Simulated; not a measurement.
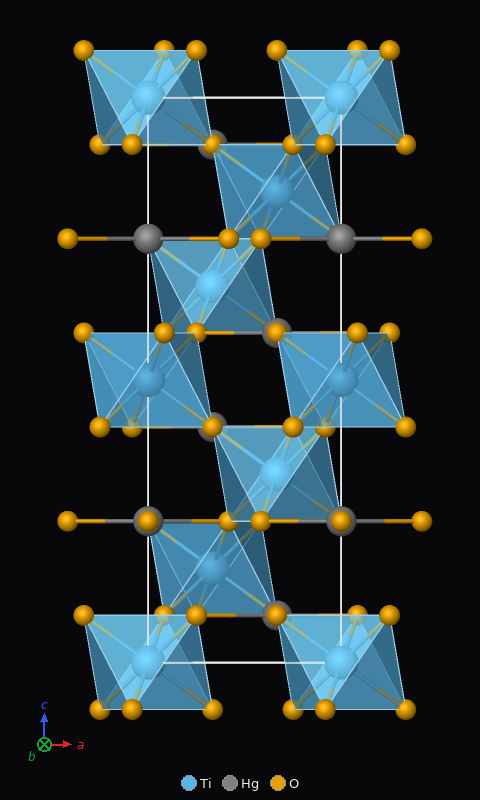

Drawn in the polyhedral manner and seen along the b axis. The frame is the conventional unit cell; atoms at its boundary are shown with their periodic copies. Some neighbours outside the box are added.

The box has a = 5.38 Å, b = 5.38 Å, c = 13.64 Å, α = 90.00°, β = 90.00°, γ = 120.00°.

Sticks mark Hg–O up to 2.57 Å, O–Ti up to 2.49 Å (cut-off distances).

The composition is TiHgO3.

What are the crystal system and the lattice centring?

Answer. Rhombohedral (trigonal R) lattice; the crystal system is trigonal.

What is O bonded to?

Answer. Two Ti and one Hg (about 2.0 Å to Ti, 2.2 Å to Hg).

What is the topology of the bonding, in broad terms?

Answer. The bonds build a three-dimensional framework.

How are the polyhedra built and linked?

Answer. The polyhedra are TiO6 octahedra; they share corners.

The cell started as a structure as deposited in the Crystallography Open Database. Earlier steps of the study may have refined or changed the cell and positions. It went into a calculation with the program.

Timing: the r2SCAN single point behind this (10 atoms in its input) took 58 s of wall time on 2 threads (processor not recorded). Command: `dft run input.yaml --threads 2 --pin off --max-ram 5120MiB --backend cpu --events-out ev --progress --plain --runs-dir out`. The program was a development build.
